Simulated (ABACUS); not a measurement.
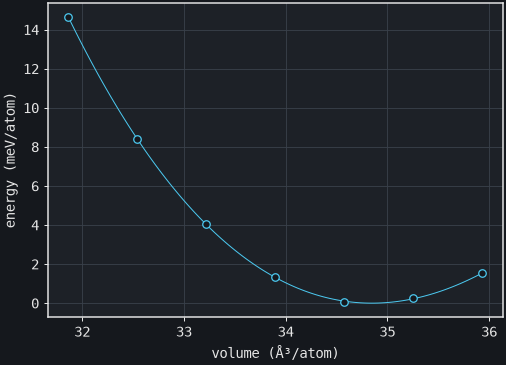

The figure shows the energy against volume for NaI, space group Fm-3m (No. 225).

Starting cell:
```
CELL_PARAMETERS angstrom
0.00000 3.23640 3.23640
3.23640 0.00000 3.23640
3.23640 3.23640 0.00000
ATOMIC_POSITIONS crystal
I 0.50000 0.50000 0.50000
Na 0.00000 0.00000 0.00000
```

How it was computed, with ABACUS 3.10.1: DFT in plane waves or numerical atomic orbitals with pseudopotentials, no spin polarisation; energies at scaled volumes of the given cell, shape and fractions fixed, counted from the fit's minimum, third-order Birch-Murnaghan fit. Level: PBE.

k mesh 7×7×7; occupations Fermi–Dirac; smearing width 0.05 eV; potentials PseudoDojo NC SR 0.4.1 PBE standard; wave cutoff 1361 eV; density cutoff 5442 eV; program settings basis DZP.

This calculation gives: equilibrium volume 34.85 Å³/atom and bulk modulus 15.5 GPa.

Now Na is replaced by Cs on all its sites, which gives CsI in the same structure. The second calculation uses k mesh 6×6×6. Predict the effect.

The equilibrium volume rises from 34.85 to 61.19 Å³/atom (+76 %) and the bulk modulus falls from 15.5 to 8.7 GPa (−44 %).

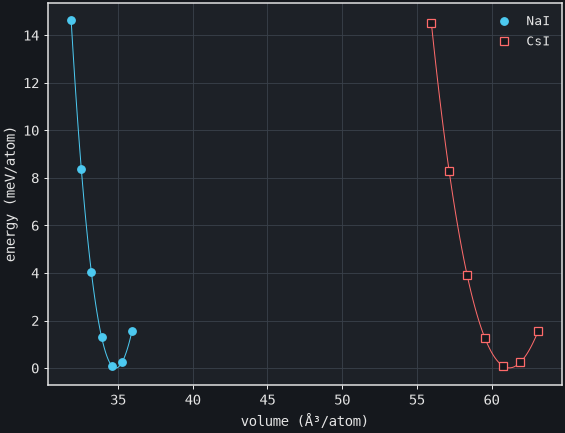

The two results together.

For both, limits of the calculation: home made orbitals.

V0 and the bulk modulus come from third-order Birch–Murnaghan fits.

Time and hardware: 16 timed runs behind this (PBE equation of state; inputs of 2 atoms) took 5 to 49 s of wall time each (median 6.6 s), on 4 MPI ranks of AMD EPYC 7B13 (Zen 3) or Intel Xeon at 2.6 GHz (Ice Lake). Launch command: `OMP_NUM_THREADS=1 mpirun -np 4 abacus > log`. The hosts were shared with other jobs.
